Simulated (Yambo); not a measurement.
System: zincblende SiC, space group F-43m (No. 216), 2 atoms in the primitive cell; cubic a = 4.358 Å. Starting point: PBE, PseudoDojo 0.4.1 SR PBE standard, no spin polarisation, no spin-orbit coupling, 6×6×6 k mesh, 1116 eV cutoff, fixed occupations (Yambo 5.3.0). Many-body step: HF with cutoff of exchange and Vxc 82 Ry.

In PBE the smallest gap over these k points is 1.36 eV, with direct gaps of 4.55 eV at X, 6.22 eV at Γ and 6.49 eV at L.

Q: What does HF give?

A: Over the k points that were corrected, the smallest gap goes from 1.36 eV in PBE (Γ to X) to 8.04 eV in HF (Γ to X), a change of +6.68 eV (+490 %). Counted from the valence top, the lowest empty level moves by +6.68 eV at X, +8.23 eV at Γ and +7.81 eV at L; over the 16 points that were corrected the shifts run from +6.68 to +8.23 eV: a spread of 1.55 eV on a mean of 7.60 eV, so one scissor shift doesn't describe this level. The top filled level also moves against the valence top, by −1.34 eV at (0.17, −0.50, −0.33). Down to 7.8 eV under the top, the filled levels drop by about 0.39 eV more for each eV of depth, so the valence band is stretched by about 39 %.

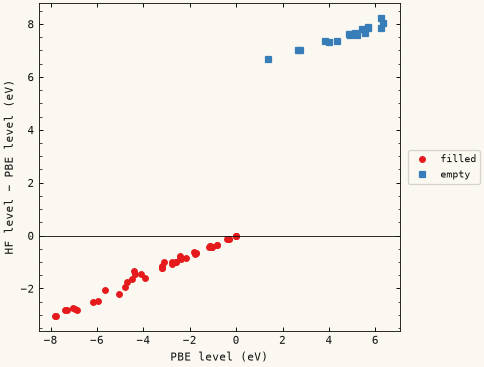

Change of each level from PBE to HF against its PBE energy, both sets counted from their own valence top.

| k point | PBE direct gap (eV) | HF direct gap (eV) |
| --- | --- | --- |
| X | 4.55 | 12.46 |
| Γ | 6.22 | 14.45 |
| L | 6.49 | 14.73 |

Hartree-Fock has no screening and overstates gaps by far. The k mesh is thin for exact exchange.

Timing: the Yambo run behind this (2 atoms in its input) took 12 s (wall time) on one thread of Arm Neoverse V1. The host was shared with other jobs. The ground-state run before it isn't counted.
